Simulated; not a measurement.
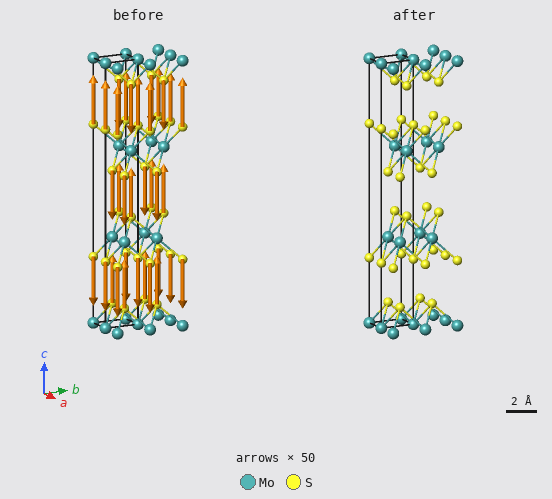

The structure of crystalline MoS2 (set up in R-3m) (coarse preliminary run) before (left) and after (right) a relaxation, at one scale. The orange arrows give the displacements (the part carried along by the change of the cell is left out), 50 times their true length.

The picture is a ball-and-stick view of the conventional cell (3 times the calculation's cell), repeated 2 × 2 × 1 with one cell outlined, seen slightly off an axis. Lengths and directions refer to the drawn axes.

Method: DFT PBEsol, scalar-relativistic, plane waves, PAW. Settings: plane-wave cutoff 420 eV; k-point mesh 6 × 6 × 6; occupations gaussian; smearing width 0.1 eV; no spin polarisation; cell and atoms relaxed; force threshold 0.05 eV/Å; at most 80 steps.

**Summarise the run.**

After 2 accepted moves (3 points after the start) the energy has fallen by 43.3 meV per cell of the calculation. The largest force component goes from 0.71 to 0.018 eV/Å. The pressure goes from 2.85 to −0.06 GPa. At 1 point the geometry stayed and the basis and grid were re-selected for the new cell (energy shift of 0.1 meV per cell of the calculation at most each time). The largest moves relative to the cell, 0.068 Å, are those of S atoms. Mo stays in place. The drawn cell changes as follows: a = b 3.171 → 3.128 Å (−1.3 %), c 18.345 → 18.310 Å (−0.2 %); the volume changes by −2.9 %. Some distances before and after: Mo–S 2.385 → 2.409 Å. Among the angles between lasting bonds that change: S–Mo–S 83.3° → 81.0°, S–Mo–S 96.7° → 99.0°, Mo–S–Mo 83.3° → 81.0°. The space group stays R-3m (No. 166).

Time and hardware: a run of the PBEsol cell relaxation behind this (3 atoms in its input) took 4.3 s of wall time on one thread of Intel Xeon 6975P-C (Granite Rapids), with a peak memory of 0.41 GiB. Command: `dft run input.yaml --threads 1 --pin off --max-ram 2560MiB --backend cpu --events-out ev --progress --plain --runs-dir out`. The host was shared, so the time is rough. The program was a development build.
